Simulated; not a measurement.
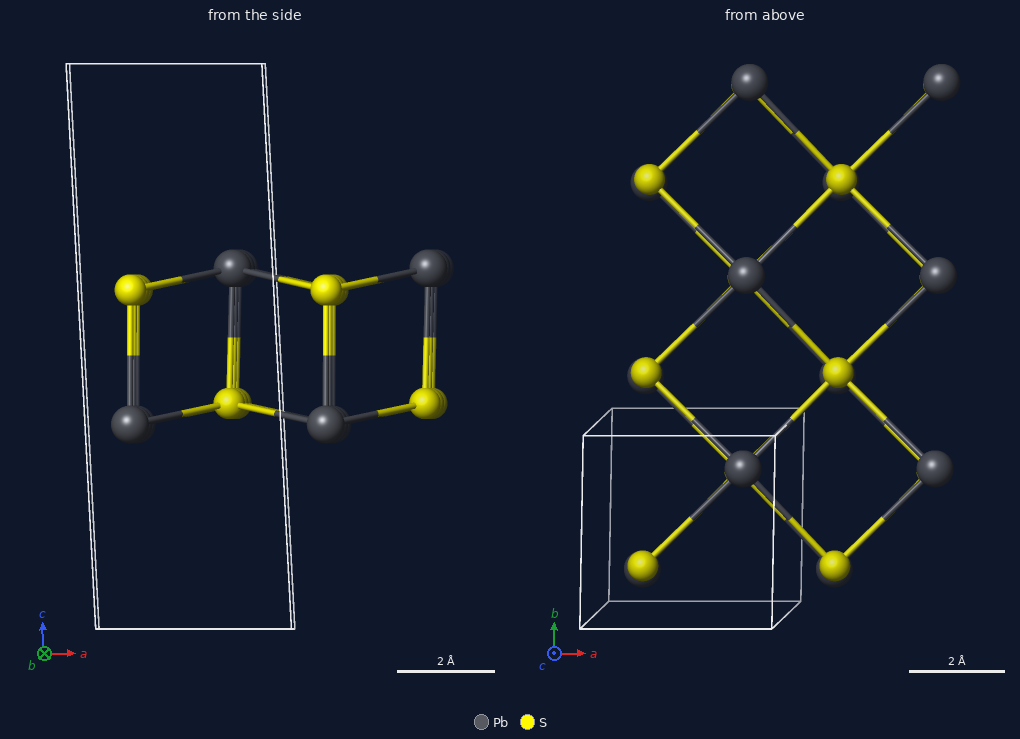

A ball-and-stick picture of a periodic sheet, seen from the side and from above. The surface normal points up in side views; the box is the simulation cell. 2×3 cells are drawn in the plane, with atoms at the edges repeated.

The cell holds 2 Pb, 2 S.

How far does the slab extend along the normal?

Answer. About 3.2 Å from the lowest to the highest atom, with about 8 Å of vacuum to the next image.

How are the atoms coordinated and connected?

Answer. About every Pb there are five S in a distorted square pyramidal arrangement at about 2.8 to 3.0 Å. S bonds to five Pb in a distorted square pyramidal arrangement at about 2.8 to 3.0 Å. The bonds build PbS layers parallel to the surface.

The structure was taken from a structure as deposited in the Crystallography Open Database. The cell was then strained or its atoms displaced on purpose. It was run through an electronic-structure code as a DFT input.

Timing: the PBE single point behind this (4 atoms in its input) needed 33 s on one thread (processor not recorded). The program was a development build.
